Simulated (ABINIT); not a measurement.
Input of the run:

```
# Datasets: ground state, then fixed potential
ndtset 2

# Pseudopotentials
pp_dirpath "./"
pseudos "Ta.upf, Ru.upf"

# Structure
acell 2.8669271063 2.8669271063 4.162423 Angstrom
rprim
     0.5769668843    -0.8167675400     0.0000000000
     0.5769668843     0.8167675400     0.0000000000
     0.0000000000     0.0000000000     1.0000000000
ntypat 2
znucl 73 44
natom 2
typat 1 2
xred
     0.5000000000     0.5000000000     0.5000000000
     0.0000000000     0.0000000000     0.0000000000
chkprim 0
chksymtnons 0
tolsym 1.0e-6

# Plane-wave basis
ecut 1142.878222 eV

# Exchange and correlation
ixc -116133

# Bands and occupations
occopt 3
tsmear 0.05 eV

# SCF cycle
nstep 100

# Output
iomode 3
prtwf 0
prteig 0
prtebands 0
prtden1 1

# Dataset 1
kptopt1 1
ngkpt1 10 10 7
nshiftk1 1
shiftk1 0.0 0.0 0.0
nband1 19
tolvrs1 1.0e-10

# Dataset 2: bands along G-X-S-R-A-Z-G-Y-X1-A1-T-Y
iscf2 -2
getden2 1
nband2 25
nbdbuf2 4
tolwfr2 1.0e-11
kptopt2 -11
ndivsm2 6
prteig2 1
prtvol2 -3
kptbounds2
     0.0000000000     0.0000000000     0.0000000000
     0.3747512320     0.3747512320     0.0000000000
     0.0000000000     0.5000000000     0.0000000000
     0.0000000000     0.5000000000     0.5000000000
     0.3747512320     0.3747512320     0.5000000000
     0.0000000000     0.0000000000     0.5000000000
     0.0000000000     0.0000000000     0.0000000000
    -0.5000000000     0.5000000000     0.0000000000
    -0.3747512320     0.6252487680     0.0000000000
    -0.3747512320     0.6252487680     0.5000000000
    -0.5000000000     0.5000000000     0.5000000000
    -0.5000000000     0.5000000000     0.0000000000
```

System: TaRu, space group Cmmm (No. 65), 2 atoms in the primitive cell.

Method: PBEsol, PseudoDojo NC SR PBEsol v0.4.1 standard, no spin polarisation, no spin-orbit coupling, 10×10×7 k mesh, 1143 eV cutoff, Fermi-Dirac smearing of 0.05 eV (ABINIT).

Predict the main features of the band structure. The path is Γ–X–S–R–A–Z–Γ–Y–X1–A1–T–Y.

A metal: 4 bands cross the Fermi level along this path. Bands cross the Fermi level on Γ–X, X–S, S–R, R–A, A–Z, Z–Γ, Γ–Y, Y–X1, X1–A1 and T–Y, and not on A1–T. At X the nearest levels lie 1.53 eV below and 1.26 eV above the Fermi level.

Spin-orbit coupling is left out, which matters for Ta. The cell is at −9 GPa in this functional. The cell comes from a database of computed structures, and whether it is the stable form of this composition wasn't checked. Bands are joined in order of energy, so crossings between the computed points show as kinks or gaps. In reduced coordinates of the cell that was run, X is (0.375, 0.375, 0), S is (0, 0.5, 0), R is (0, 0.5, 0.5), A is (0.375, 0.375, 0.5), Z is (0, 0, 0.5), Y is (−0.5, 0.5, 0), X1 is (−0.375, 0.625, 0), A1 is (−0.375, 0.625, 0.5) and T is (−0.5, 0.5, 0.5).

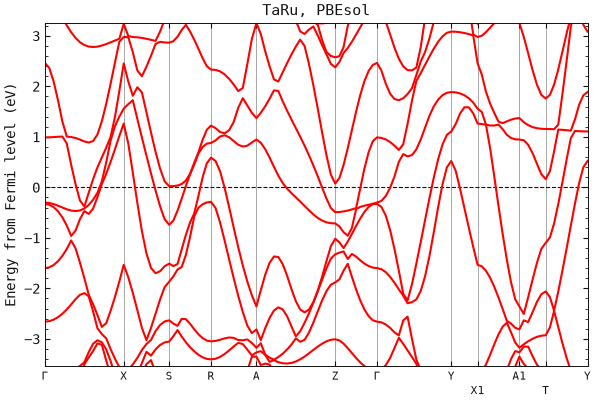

Band structure. Energies are counted from the Fermi level. The path runs straight from each named point to the next.

The PBEsol band structure behind this (2 atoms in its input) took 6.4 min on one thread of Arm Neoverse V1. Command: `abinit run.abi > log 2>&1`. The host was shared, so the time is rough.
